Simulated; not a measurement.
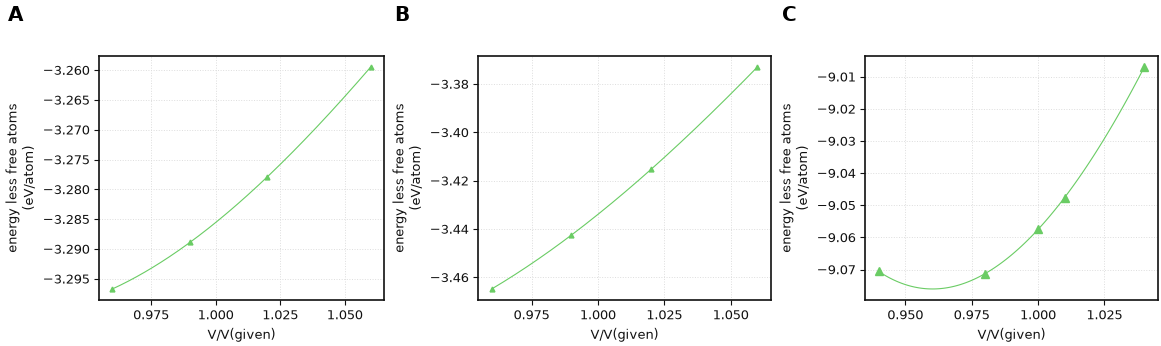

Each panel shows the energy less free atoms against V/V(given) for one of these solids: CuI, P6_3mc (No. 186), 28.5 Å³/atom; K₂Se, Fm-3m (No. 225), 37.7 Å³/atom; TiRh₃, Pm-3m (No. 221), 14.0 Å³/atom.

Method: periodic Kohn-Sham DFT of a crystal at fixed atoms, scaled to the stated factor times the given cell; pressure positive in compression, energy less spherical unpolarised free atoms. Level: LDA.

Question: Which panel belongs to which solid?

Answer: A is K₂Se (energy less free atoms from −3.2967 eV/atom to −3.2595 eV/atom); B is CuI (energy less free atoms from −3.4648 eV/atom to −3.3730 eV/atom); C is TiRh₃ (energy less free atoms from −9.0713 eV/atom to −9.0070 eV/atom, V0 13.4 Å³/atom, B0 280 GPa).

For CuI, limits of the calculation: no spin-orbit coupling on heavy atoms; the volumes run don't bracket the minimum of the energy, so any equilibrium value is extrapolated; the atomic fractions, and in a volume scan the shape, are frozen while scaling, which makes layered, chain and framework solids too stiff.

For K₂Se, limits of the calculation: the volumes run don't bracket the minimum of the energy, so any equilibrium value is extrapolated.

Run times: 12 timed runs behind this (inputs of 3 to 4 atoms) needed 8.8 s to 2.8 min of wall time each (median 92 s), on one thread of Arm Neoverse V1 or Arm Neoverse V2. Launch command: `dft run input.yaml --threads 1 --pin off --max-ram 4096MiB --backend cpu --events-out ev --progress --plain --runs-dir out`. The hosts were shared with other jobs. The program was a development build.
